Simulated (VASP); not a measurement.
**NiTe₂: 7 runs along one coordinate**

System: NiTe₂ (3 atoms in the cell).
Method: Kohn-Sham DFT of a periodic cell, PBE, VASP PAW PBE potentials, recommended, spin-polarised (VASP 6.6.1).

The 7 runs differ only in the geometry, by an even scaling of the cell at fixed fractional positions. The structure derives from an entry of the Crystallography Open Database.

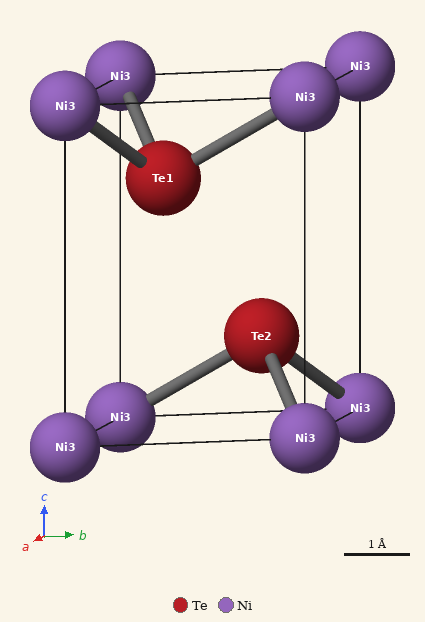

Figure 1. The structure of run 4 (ball-and-stick view of the cell of the calculation, seen slightly off an axis; atoms are numbered from 1 in the order of the input).

**INCAR of run 4**
```
SYSTEM = NiTe2
PREC     = Accurate       ! precision mode
ENCUT    = 520            ! plane-wave cutoff, eV
EDIFF    = 1E-7           ! SCF threshold, eV
ISMEAR   = -1             ! smearing method
SIGMA    = 0.05           ! smearing width, eV
LREAL    = .FALSE.        ! projectors in reciprocal space
LASPH    = .TRUE.         ! aspherical terms in the spheres
NELM     = 120            ! most SCF steps
ALGO     = Normal         ! electronic algorithm
ISIF     = 2              ! what is computed and relaxed
LWAVE    = .FALSE.        ! write WAVECAR
LCHARG   = .FALSE.        ! write CHGCAR
ISPIN    = 2              ! spin polarisation
MAGMOM   = 0 0 1          ! initial moments
LORBIT   = 11             ! projections on sites
LMAXMIX  = 4              ! l up to which the mixer works
GGA      = PE             ! functional
NBANDS   = 22             ! bands
```

**KPOINTS of run 4**
```
Automatic mesh
0
G
  8 8 5
  0 0 0
```

**POSCAR of run 4**
```
NiTe2
1.0
    3.8610000000      0.0000000000      0.0000000000
   -1.9305000000      3.3437240840      0.0000000000
    0.0000000000      0.0000000000      5.2970000000
Te Ni
2 1
Direct
    0.6666666667      0.3333333333      0.7500000000
    0.3333333333      0.6666666667      0.2500000000
    0.0000000000      0.0000000000      0.0000000000
```

Command:
```bash
cat potpaw_PBE.64/Te/POTCAR potpaw_PBE.64/Ni/POTCAR > POTCAR
mpirun -np 1 vasp_std > vasp.out
```

Run 2 has the same physical settings and fractional positions; its lattice vectors (Å) are:
```
   3.808818    0.000000    0.000000
  -1.904409    3.298533    0.000000
   0.000000    0.000000    5.225410
```

**Results, with one run withheld**

| run | volume per atom (Å³) | free energy per atom, from the lowest run given (meV) | pressure (GPa) |
| --- | --- | --- | --- |
| 1 | 21.427 | 32.37 | 6.83 |
| 2 | 21.883 | ? | ? |
| 3 | 22.339 | 5.67 | 2.67 |
| 4 | 22.795 | 0.50 | 0.93 |
| 5 | 23.251 | 0.00 | −0.61 |
| 6 | 23.707 | 3.67 | −1.99 |
| 7 | 24.163 | 11.04 | −3.22 |

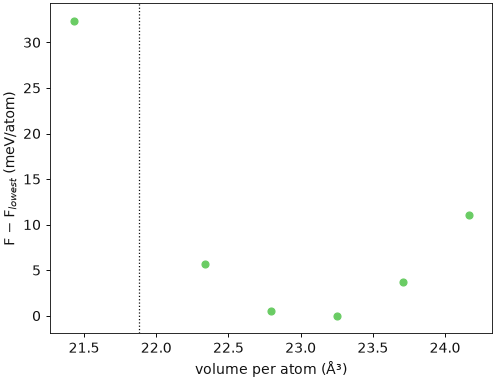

Figure 2. Free energy per atom of the runs given; the dotted line marks run 2.

Fit the runs given and predict run 2.

A cubic polynomial in V^(−2/3) (the Birch–Murnaghan form), fitted to the 6 runs given, misses them by under 0.01 meV per atom. With x = V^(−2/3) − 0.12394 Å⁻², it reads F = −0.072419 + 913.29 x + 8.2728e+05 x² + 2.7326e+06 x³ (meV per atom). At run 2 it gives 16.08 meV per atom, and the run itself gives 16.07. The slope of the fit gives a pressure −dF/dV of 4.65 GPa there, and the run prints 4.64 GPa. The fit has its minimum at 23.073 Å³ per atom, where V d²F/dV² gives 77.3 GPa. Cell shape and fractional positions are held, so this is the stiffness under even scaling; the relaxed bulk modulus wasn't computed and can be far lower in a crystal of layers, chains or molecules like this one.

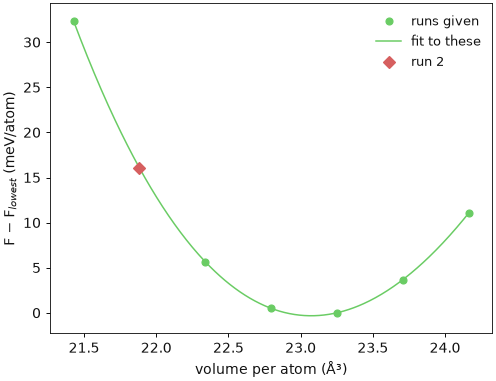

Figure 3. The fit and the withheld run.

**OSZICAR and lines of OUTCAR (run 2)**
```
N       E                     dE             d eps       ncg     rms          rms(c)
DAV:   1     0.117599538032E+03    0.11760E+03   -0.86117E+03  3520   0.907E+02
DAV:   2    -0.453208761191E+01   -0.12213E+03   -0.11454E+03  3738   0.208E+02
DAV:   3    -0.130633768647E+02   -0.85313E+01   -0.83934E+01  4338   0.597E+01
DAV:   4    -0.132546490517E+02   -0.19127E+00   -0.19109E+00  4316   0.862E+00
DAV:   5    -0.132599328819E+02   -0.52838E-02   -0.52836E-02  4386   0.152E+00    0.151E+01
DAV:   6    -0.173407938294E+02   -0.40809E+01   -0.29737E+01  4132   0.895E+01    0.215E+01
DAV:   7    -0.125046963415E+02    0.48361E+01   -0.67166E+00  4508   0.567E+01    0.581E+00
DAV:   8    -0.125390493352E+02   -0.34353E-01   -0.18652E+00  4734   0.212E+01    0.495E+00
DAV:   9    -0.123779772784E+02    0.16107E+00   -0.73918E-01  4280   0.126E+01    0.159E+00
DAV:  10    -0.123811687318E+02   -0.31915E-02   -0.23125E-02  4252   0.917E-01    0.115E+00
DAV:  11    -0.123799455680E+02    0.12232E-02   -0.16975E-03  4598   0.552E-01    0.648E-01
DAV:  12    -0.123794251944E+02    0.52037E-03   -0.14024E-03  4798   0.507E-01    0.191E-01
DAV:  13    -0.123794057367E+02    0.19458E-04   -0.13868E-04  4886   0.796E-02    0.143E-01
DAV:  14    -0.123793629505E+02    0.42786E-04   -0.29951E-05  4760   0.843E-02    0.843E-02
DAV:  15    -0.123793444676E+02    0.18483E-04   -0.25480E-05  5068   0.729E-02    0.298E-02
DAV:  16    -0.123793421210E+02    0.23466E-05   -0.86084E-06  5610   0.333E-02    0.540E-03
DAV:  17    -0.123793422272E+02   -0.10622E-06   -0.88817E-07  4088   0.615E-03    0.176E-03
DAV:  18    -0.123793422669E+02   -0.39651E-07   -0.32283E-08  2372   0.233E-03
   1 F= -.12379342E+02 E0= -.12369333E+02  d E =-.200194E-01  mag=    -0.0000
[... from OUTCAR:]
  free energy    TOTEN  =       -12.37934227 eV
  energy without entropy =      -12.35932284  energy(sigma->0) =      -12.36933255
 E-fermi :   8.6475     XC(G=0): -10.6185     alpha+bet :-13.6487
  free  energy   TOTEN  =       -12.3793422669 eV
  energy  without entropy=      -12.3593228372  energy(sigma->0) =      -12.36933255
```

Wall time of the runs with 3 atoms in the input: PBE equation of state (6 runs), 52 to 65 s each; PBE single point, 64 s. They ran on one MPI rank of Intel Xeon 6975P-C (Granite Rapids). Each time covers all that its run computed. The hosts were shared with other jobs, which can slow a run.
